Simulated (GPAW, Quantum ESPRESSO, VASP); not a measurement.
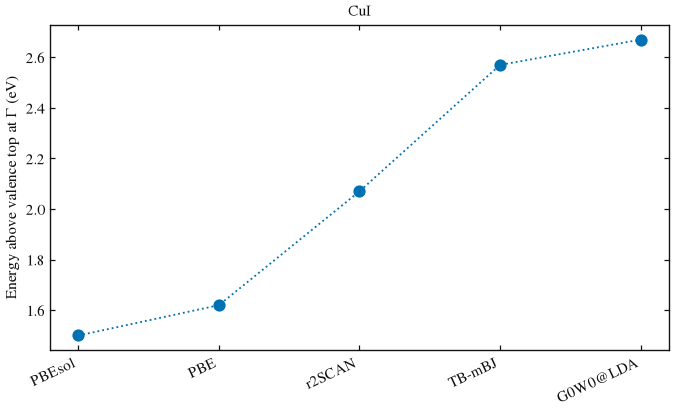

Lowest conduction level at Γ, counted from the valence-band top at Γ, by several methods on one cell of CuI, space group P4/nmm (No. 129), 4 atoms in the cell; a = 4.090 Å, c = 6.551 Å (tetragonal axes). All runs are without spin-orbit coupling and carry no moments.

### How do the methods rank at Γ?

From low to high: PBEsol 1.50, PBE 1.62, r2SCAN 2.07, TB-mBJ 2.57, G0W0@LDA 2.67 eV. Too close to rank are TB-mBJ against G0W0@LDA (different programs, potentials, meshes and cutoffs).

```
  method           program  Γ (eV)
  PBEsol              VASP    1.50
     PBE              VASP    1.62
  r2SCAN  Quantum ESPRESSO    2.07
  TB-mBJ              GPAW    2.57
G0W0@LDA              VASP    2.67
```

Settings. PBEsol: VASP PAW PBE potentials, release 64 (I, Cu), 7×7×4 k mesh, 520 eV cutoff, Fermi-Dirac smearing of 0.05 eV (VASP 6.6.1). PBE: VASP PAW PBE potentials, release 64 (I, Cu), 10×10×6 k mesh, 900 eV cutoff, Gaussian smearing of 0.02 eV (VASP 6.6.1). r2SCAN: SG15 PBE 1.2, 5×5×3 k mesh, 1197 eV cutoff, Fermi-Dirac smearing of 0.05 eV (Quantum ESPRESSO). TB-mBJ: GPAW PAW data sets for LDA (gpaw-data 1.2.1), 6×6×4 k mesh, 600 eV cutoff, Fermi-Dirac smearing of 0.05 eV (GPAW 26.7.0). G0W0@LDA: LDA, VASP PAW LDA potentials, release 64 (I_GW, Cu_GW), 4×4×2 k mesh, 500 eV cutoff, Gaussian smearing of 0.01 eV (VASP), G0W0 with GW iterations 1, cutoff of the response function 120 eV, frequency points 50 and empty bands 327.

These are five of the 9 methods that were run on this cell. Runs that lie over 0.07 eV from the median of the programs for their method weren't drawn. The runs come from different programs and meshes, which adds differences of its own. Spin-orbit coupling is left out, which matters for I. The usual form of CuI is zincblende. LDA, GGA and most meta-GGA functionals understate gaps. PBEsol and TB-mBJ: the PAW data sets were made with another functional. r2SCAN: the potentials were made for another functional. TB-mBJ: this is a model potential built to give gaps, with no total energy. G0W0@LDA: the k mesh is coarse, so the values aren't converged. G0W0@LDA: bands, screening cutoff and mesh are small and nothing is extrapolated, so the quasiparticle values aren't converged. The GW values are at finite bands, cutoffs and mesh, short of the basis limit.

Run times: r2SCAN band structure in Quantum ESPRESSO, 8.5 min on 4 MPI ranks. The hosts were shared, so the times are rough. The version of Quantum ESPRESSO was 7.5.
